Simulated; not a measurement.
# Run report: Ti3Al, single-point calculation

- system: Ti3Al (16 atoms in the cell)
- method: DFT PBEsol, scalar-relativistic, plane waves, PAW, no spin polarisation

The structure derives from an entry of the Crystallography Open Database. It belongs to a series of runs on one base structure; here: the relaxed cell repeated 2 times.

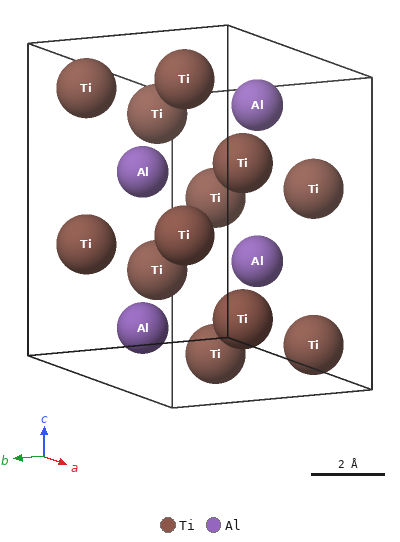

**Figure 1.** The structure as given in the input (spheres-only view of the reduced cell, seen at an oblique angle). An atom can appear more than once, as a periodic image.

Summary:

```json
{"quantity": "outcome", "value": "converged"}
{"quantity": "space group (tolerance 0.01 Å)", "value": "P6₃/mmc (194)"}
{"quantity": "electrons treated", "value": "156"}
{"quantity": "free energy", "value": "−31789.5767 eV"}
{"quantity": "Fermi energy", "value": "12.517 eV"}
{"quantity": "gap on the k-point mesh", "value": "none (metallic)"}
{"quantity": "pressure", "value": "0.01 GPa"}
{"quantity": "largest force (length of the vector)", "value": "0.008 eV/Å"}
{"quantity": "hardware", "value": "2 threads of AMD EPYC (Zen 5), 32 GiB of memory available, shared host"}
{"quantity": "wall time", "value": "8.8 s (CPU time 17 s)"}
{"quantity": "peak memory", "value": "1 GiB"}
```

Input file:
```yaml
crystal:
  lattice:
    - [-2.8438977389, -4.9257753754, 0.0]
    - [2.8438977389, -4.9257753753, 0.0]
    - [0.0, 0.0, 9.215444098]
  atoms:
    - { symbol: Ti, position: [0.1696888166, 0.6606223668, 0.125] }
    - { symbol: Ti, position: [0.1696888166, 0.6606223668, 0.625] }
    - { symbol: Ti, position: [0.3393776332, 0.8303111834, 0.375] }
    - { symbol: Ti, position: [0.3393776332, 0.8303111834, 0.875] }
    - { symbol: Ti, position: [0.1696888166, 0.1696888166, 0.125] }
    - { symbol: Ti, position: [0.1696888166, 0.1696888166, 0.625] }
    - { symbol: Ti, position: [0.8303111834, 0.3393776332, 0.375] }
    - { symbol: Ti, position: [0.8303111834, 0.3393776332, 0.875] }
    - { symbol: Ti, position: [0.6606223668, 0.1696888166, 0.125] }
    - { symbol: Ti, position: [0.6606223668, 0.1696888166, 0.625] }
    - { symbol: Ti, position: [0.8303111834, 0.8303111834, 0.375] }
    - { symbol: Ti, position: [0.8303111834, 0.8303111834, 0.875] }
    - { symbol: Al, position: [0.6666666667, 0.6666666667, 0.125] }
    - { symbol: Al, position: [0.6666666667, 0.6666666667, 0.625] }
    - { symbol: Al, position: [0.3333333333, 0.3333333333, 0.375] }
    - { symbol: Al, position: [0.3333333333, 0.3333333333, 0.875] }
basis:
  ecutwfc: 420
kpoints:
  mp_grid: { grid: [8, 8, 5] }
hamiltonian:
  xc: pbesol
scf:
  occupations: { method: gaussian, width: 0.15 }
output:
  forces: true
  stress: true
  eigenvalues: true
  write_density: true
  write_potential: true
  elf: true
  volumetric_format: npy
```

Launch command:
```bash
dft run input.yaml --threads 2 --pin off --max-ram 5120MiB --backend cpu --events-out ev --progress --plain --runs-dir out
```

What the program printed:
```
Engine: dft, x86_64-unknown-linux-gnu
Pseudopotentials: kind: paw
Pseudopotential: Ti, paw, valence charge 12, recommended cutoff 420 eV (normal), Ti.paw
Pseudopotential: Al, paw, valence charge 3, recommended cutoff 420 eV (normal), Al.paw
Functional definition: PBEsol
  exchange = pbesol_x
  correlation = pbesol_c
Crystal: 16 atoms, lattice volume = 258.187 Å³
Basis set: ecut = 420 eV, 5107 PW (Γ), exchange–correlation on 80×80×128 points (8 copies of the dense FFT grid, shifted against one another)
Bands: 94, of which v1, the nominal top of the filled ones, is band 78 counted from 1 (77 counted from 0)
Symmetry: 48 space group operations
Space group: P63/mmc (ITA 194), of the structure as read, at distance tolerance 6.4e-5 Å
k-points: 30 of 320
Non-local potential: Ti, projectors of the file, l = 0: 3, l = 1: 2, l = 2: 3, l = 3: 1
Non-local potential: Al, projectors of the file, l = 0: 2, l = 1: 2, l = 2: 1
PAW form: soft (Blöchl's): semilocal exchange-correlation on the pseudo side does not see the compensation charge
PAW frozen core: Ti, regenerated for the run's functional, and the local potential with it (the file was generated under x = pbe(κ = 0.804, μ = 0.2195149727645171), c = pbe(β = 0.06672455060314922))
PAW frozen core: Al, regenerated for the run's functional, and the local potential with it (the file was generated under x = pbe(κ = 0.804, μ = 0.2195149727645171), c = pbe(β = 0.06672455060314922))
PAW one-centre angular grid: Ti, 590 points (default); XC on 64 Gauss nodes
PAW one-centre angular grid: Al, 110 points (default); XC on 64 Gauss nodes
Initial density: superposition of atomic densities (neutral atoms: chi_scale 0, normalization atom), corrected by the library's trained network
Initial wavefunctions: pseudopotential atomic-orbital guess
Functional: x = pbesol(κ = 0.804, μ = 0.12345679012345678), c = pbesol(β = 0.046)
SCF iter   1: F=—  HF=-31789.606386 eV  |F-HF|=—  |Δ(HF+E_count)|=         —  Δρ=6.87e-3  dr2=8.15e-2  ethr=1.77e-3  ⟨swp⟩=7.1  Hψ=11495  notcnv=0
preconditioner: auto → Kerker (q_TF=auto, 2.509 Å⁻¹)  [metal: Δε(μ)=0.032 eV  Ē_g=3.047 eV  σ=0.150 eV  W_gap=0.12  n_scr=66 (ndim 8)  ℏωp=17.9 eV  f_vac=0.000  D(μ)=9.72/eV (n_scr^D=84)]
SCF iter   2: F=—  HF=-31789.582133 eV  |F-HF|=—  |Δ(HF+E_count)|=   2.43e-2  Δρ=3.27e-3  dr2=1.99e-2  ethr=5.22e-5  ⟨swp⟩=2.6  Hψ=4997  notcnv=0  defer=2
SCF iter   3: F=—  HF=-31789.577088 eV  |F-HF|=—  |Δ(HF+E_count)|=   5.04e-3  Δρ=7.49e-4  dr2=1.85e-3  ethr=1.27e-5  ⟨swp⟩=2.1  Hψ=3542  notcnv=0  defer=2
SCF iter   4: F=—  HF=-31789.576663 eV  |F-HF|=—  |Δ(HF+E_count)|=   4.25e-4  Δρ=1.67e-4  dr2=1.02e-4  ethr=1.19e-6  ⟨swp⟩=2.0  Hψ=3491  notcnv=0  defer=2
SCF iter   5: F=—  HF=-31789.576586 eV  |F-HF|=—  |Δ(HF+E_count)|=   7.64e-5  Δρ=3.94e-5  dr2=2.80e-6  ethr=6.57e-8  ⟨swp⟩=2.0  Hψ=3612  notcnv=0  defer=2
SCF iter   6: F=—  HF=-31789.576661 eV  |F-HF|=—  |Δ(HF+E_count)|=   7.42e-5  Δρ=1.19e-5  dr2=3.52e-7  ethr=1.79e-9  ⟨swp⟩=2.0  Hψ=4707  notcnv=0  defer=7
SCF iter   7: F=-31789.576660 eV  HF=-31789.576660 eV  |F-HF|=7.89e-9  |Δ(HF+E_count)|=   1.48e-7  Δρ=2.51e-6  dr2=1.21e-8  ethr=6.41e-11  ⟨swp⟩=15.6  Hψ=16598  notcnv=0
SCF 1 converged in 7 iterations: F = -31789.576660 eV  dr2 = 1.21e-8
  greatest PAW one-centre occupation: 0.999 electrons in one spin orbital (limit 2), on the Ti atom at site 9 (counted from 0), in its partial waves of l = 0
```

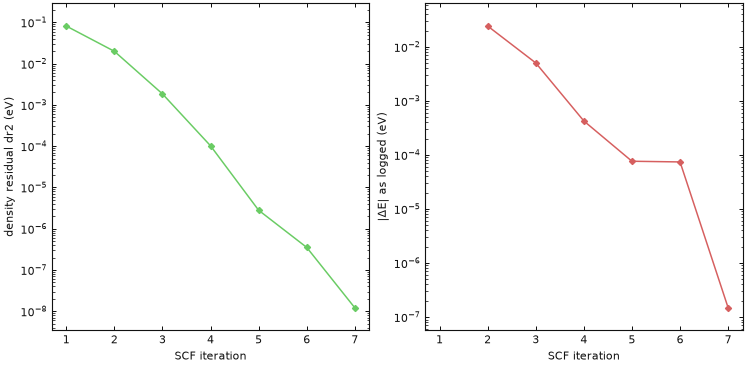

**Figure 2.** Convergence of the self-consistent field: density residual dr2 and size of the energy change against the SCF iteration. The residual falls at every step.

```
SCF converged after 7 iterations
Free energy (F): -31789.576660 eV
Harris-Foulkes:  -31789.576660 eV  (|F-HF|=7.89e-9)
Internal energy: -31789.465755 eV  (E = F + TS)
E sigma→0 (E₀):  -31789.521208 eV
Entropy (-TS):   -0.110906 eV (-6.932 meV/atom)
Fermi energy:    12.516776 eV
--- Per-component energies (eV) ---
  E_band       = -1867.091188
  E_kinetic    = 3375.548363
  E_local      = -11028.065434  (includes V_loc(G=0)·N_el)
  E_nonlocal   = 158.375491
  E_hartree    = 4637.920147
  E_xc         = -1324.328065
  E_vxc        = -1582.935275  (∫ρ·V_xc dr)
  E_paw        = -14092.855724  (= ΣΔE_a)
  E_vpaw       = -2065.857766  (= ΣTr[D̂ρ^β])
  E_aug_tail   = 0.001369  (compensation charges beyond the density's cutoff)
  E_ewald      = -13517.811070
  E_core_change = 1.749168  (= ΣΔE_core)
  E_smearing   = -0.110906  (= −TS)
  E_closure    = 0.000000  (closes the sum)
  Σ components = -31789.576660   (vs F -31789.576660, Δ=0.00e0)
--- Forces (eV/Å), atoms counted from 1 ---
  atom   1  Ti     0.00717362    -0.00414169     0.00000000
  atom   2  Ti     0.00717362    -0.00414169     0.00000000
  atom   3  Ti     0.00717362     0.00414169     0.00000000
  atom   4  Ti     0.00717362     0.00414169     0.00000000
  atom   5  Ti    -0.00000000     0.00828339     0.00000000
  atom   6  Ti    -0.00000000     0.00828339     0.00000000
  atom   7  Ti    -0.00717362     0.00414169     0.00000000
  atom   8  Ti    -0.00717362     0.00414169     0.00000000
  atom   9  Ti    -0.00717362    -0.00414169     0.00000000
  atom  10  Ti    -0.00717362    -0.00414169     0.00000000
  atom  11  Ti     0.00000000    -0.00828339     0.00000000
  atom  12  Ti     0.00000000    -0.00828339     0.00000000
  atom  13  Al    -0.00000000    -0.00000000    -0.00000000
  atom  14  Al    -0.00000000    -0.00000000    -0.00000000
  atom  15  Al     0.00000000     0.00000000     0.00000000
  atom  16  Al     0.00000000     0.00000000     0.00000000
  max |Σ_I F_I| component: 2.23e-17 eV/Å
--- Stress (GPa, compression-positive) ---
       -0.006106       0.000000      -0.000000
        0.000000      -0.006106       0.000000
       -0.000000       0.000000       0.049687
  P = ⅓ Tr σ = 0.0125 GPa (0.125 kbar)
--- Band table (eV; the first three rows and the last of 30) ---
  k-point 0: bands = ["-43.7682", "-43.7140", "-43.7140", "-43.6595", "-43.6571", "-43.6571", "-43.6311", "-43.6311", "-43.6311", "-43.6311", "-43.6051", "-43.6051", "-20.4170", "-20.4103", "-20.3965", "-20.3965", "-20.3326", "-20.3326", "-20.3326", "-20.3326", "-20.2755", "-20.2437", "-20.2437", "-20.1892", "-20.1892", "-20.1863", "-20.1863", "-20.0910", "-20.0910", "-20.0200", "-19.9363", "-19.9363", "-19.9363", "-19.9363", "-19.9311", "-19.9311", "-19.9250", "-19.9250", "-19.8627", "-19.8286", "-19.7667", "-19.7667", "-19.7667", "-19.7667", "-19.7621", "-19.7621", "-19.7615", "-19.7615", "4.7789", "6.3714", "6.3714", "7.5521", "9.1974", "9.1974", "10.0281", "10.2551", "10.3373", "10.3373", "10.5090", "10.5090", "10.5977", "10.5977", "10.5977", "10.5977", "10.6185", "11.2317", "11.2317", "11.5436", "11.5436", "11.8464", "11.8464", "11.8464", "11.8464", "11.9860", "11.9860", "11.9986", "12.2512", "12.4286", "12.4286", "12.5610", "13.0242", "13.0242", "13.0242", "13.0242", "13.2662", "13.2662", "13.2849", "13.4864", "13.4864", "14.3403", "14.3403", "14.3403", "14.3403", "14.5779"]
  k-point 1: bands = ["-43.7655", "-43.7308", "-43.6972", "-43.6622", "-43.6559", "-43.6559", "-43.6391", "-43.6391", "-43.6230", "-43.6230", "-43.6063", "-43.6063", "-20.4158", "-20.4071", "-20.4015", "-20.3938", "-20.3433", "-20.3433", "-20.3070", "-20.3070", "-20.2758", "-20.2758", "-20.2692", "-20.1993", "-20.1993", "-20.1560", "-20.1488", "-20.1488", "-20.0229", "-20.0153", "-19.9747", "-19.9747", "-19.9545", "-19.9256", "-19.9256", "-19.9144", "-19.9144", "-19.8954", "-19.8744", "-19.8333", "-19.7663", "-19.7663", "-19.7656", "-19.7656", "-19.7622", "-19.7622", "-19.7620", "-19.7620", "4.8550", "5.8799", "6.8233", "7.5075", "9.2813", "9.3096", "10.1188", "10.1371", "10.3818", "10.3818", "10.4833", "10.5058", "10.5058", "10.5477", "10.5477", "10.6335", "10.6335", "11.2745", "11.2745", "11.5123", "11.5334", "11.5334", "11.7385", "11.7385", "11.7606", "11.7606", "11.9860", "12.0851", "12.2550", "12.3103", "12.7216", "12.8663", "12.9990", "12.9990", "13.2536", "13.2536", "13.3157", "13.3157", "13.3417", "13.4354", "13.4354", "14.1478", "14.3656", "14.3656", "14.3788", "14.3856"]
  k-point 2: bands = ["-43.7579", "-43.7459", "-43.6820", "-43.6700", "-43.6521", "-43.6521", "-43.6464", "-43.6464", "-43.6158", "-43.6158", "-43.6100", "-43.6100", "-20.4123", "-20.4072", "-20.4002", "-20.3948", "-20.3369", "-20.3369", "-20.3135", "-20.3135", "-20.2710", "-20.2710", "-20.2484", "-20.2317", "-20.2317", "-20.2103", "-20.0872", "-20.0872", "-20.0268", "-20.0268", "-20.0019", "-19.9810", "-19.9594", "-19.9149", "-19.9149", "-19.9087", "-19.9087", "-19.9079", "-19.8685", "-19.8471", "-19.7649", "-19.7649", "-19.7638", "-19.7638", "-19.7632", "-19.7632", "-19.7625", "-19.7625", "5.0778", "5.4303", "7.1619", "7.3797", "9.5540", "9.5833", "9.8607", "10.0026", "10.4934", "10.4934", "10.5028", "10.5028", "10.5139", "10.5139", "10.5238", "10.6025", "10.6025", "10.9681", "11.3963", "11.3963", "11.5254", "11.5254", "11.5751", "11.5751", "11.5831", "11.5831", "11.9987", "12.0449", "12.2682", "12.2873", "13.0427", "13.1343", "13.1343", "13.1960", "13.3025", "13.3025", "13.4217", "13.4217", "13.4431", "13.4431", "13.5099", "13.7827", "14.1849", "14.3764", "14.4479", "14.4479"]
  k-point 29: bands = ["-43.7099", "-43.6989", "-43.6941", "-43.6898", "-43.6815", "-43.6781", "-43.6329", "-43.6310", "-43.6284", "-43.6223", "-43.6219", "-43.6171", "-20.3256", "-20.3239", "-20.3029", "-20.2931", "-20.2899", "-20.2704", "-20.2364", "-20.2163", "-20.2160", "-20.2119", "-20.1876", "-20.1673", "-20.1096", "-20.0978", "-20.0889", "-20.0846", "-20.0569", "-20.0533", "-20.0471", "-20.0388", "-20.0266", "-20.0251", "-20.0235", "-20.0017", "-19.9039", "-19.9035", "-19.8940", "-19.8848", "-19.8807", "-19.8784", "-19.8637", "-19.8510", "-19.8171", "-19.8118", "-19.8026", "-19.8004", "6.5097", "6.7569", "6.8136", "7.0248", "8.3462", "8.6667", "9.2339", "9.3846", "9.5751", "9.8011", "10.5204", "10.6749", "10.7808", "10.9597", "10.9677", "10.9889", "11.0122", "11.0321", "11.1495", "11.1804", "11.9019", "11.9678", "12.0031", "12.0276", "12.0520", "12.1968", "12.2815", "12.3489", "12.3660", "12.3734", "12.8636", "12.8745", "12.9103", "12.9756", "13.0719", "13.1195", "13.3614", "13.4291", "13.4375", "13.4382", "13.6383", "13.6676", "13.7606", "13.8209", "13.8394", "13.8395"]
```

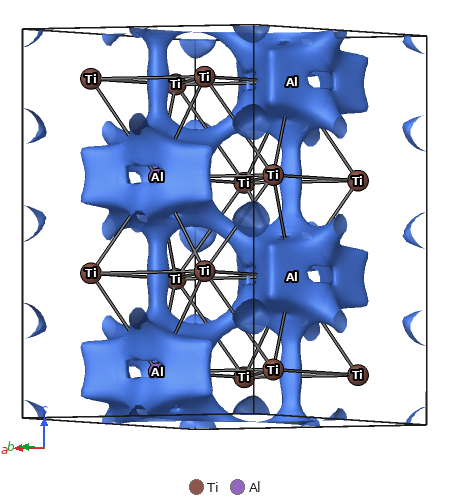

**Figure 3.** Isosurface of the ELF at 0.6 (blue), seen at an oblique angle. Core shells and regions of very low density are left out. Sticks mark near contacts. The outline is the calculation cell. Values along some short contacts: Ti–Ti (2.79 Å): the ELF is about 0.25 at the midpoint; no localised pair between them. Ti–Al (2.81 Å): the ELF is about 0.35 at the midpoint (nearly free electrons, as in a simple metal). The fields are those of the smooth PAW valence density.

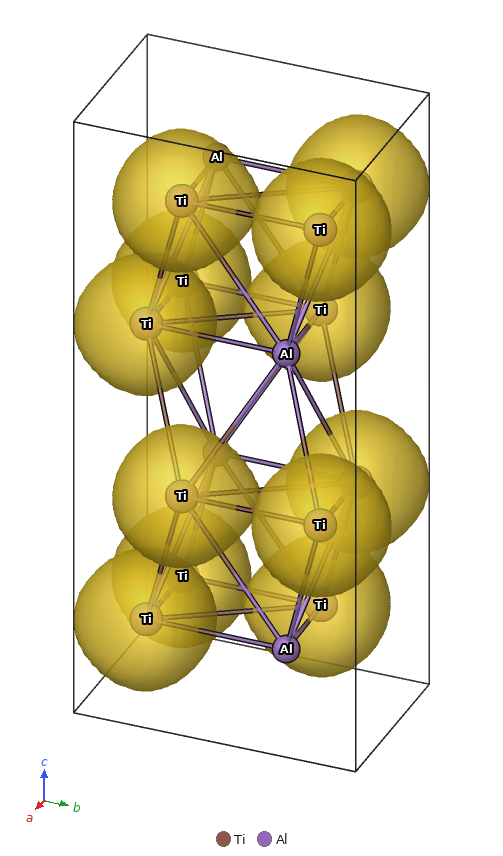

**Figure 4.** Isosurface of the valence pseudo-density at 0.3 e/Å³ (yellow), seen slightly off an axis. Sticks mark near contacts. The outline is the calculation cell. At this value the density breaks into separate islands; it holds about 75 % of the electrons treated as valence (semicore included). It is pinched off along the Ti–Ti (2.79 Å), Ti–Al (2.81 Å), Ti–Ti (2.85 Å) and Ti–Ti (2.90 Å) contacts. On the grid the lowest density along these lines, outside the cores, is 0.23 e/Å³ (Ti–Ti, 2.79 Å), 0.21 e/Å³ (Ti–Al, 2.81 Å), 0.2 e/Å³ (Ti–Ti, 2.85 Å) and 0.2 e/Å³ (Ti–Ti, 2.90 Å).

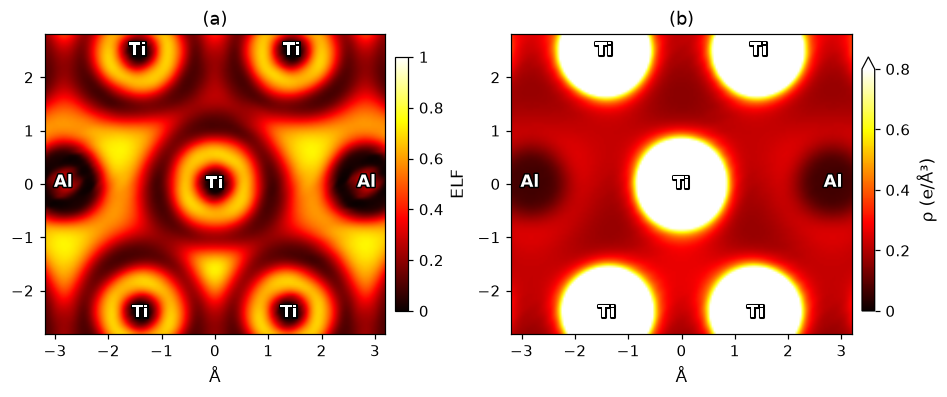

**Figure 5.** (a) electron localisation function; (b) valence pseudo-density on the (001) plane of the calculation cell. Atoms in the plane: Ti and Al. Ti–Ti (2.79 Å): ρ at the midpoint is about 0.23 e/Å³; the ELF is about 0.25 at the midpoint (no shared electron pair). Ti–Ti (2.90 Å): the density is about 0.2 e/Å³ at the midpoint; the ELF is about 0.25 at the midpoint (no localised pair between them). Away from the nuclei the density in this plane falls to 0.15 e/Å³ at its lowest. The strong features right at Ti lie inside the PAW spheres (semicore, d or f shells) and say nothing about bonding.
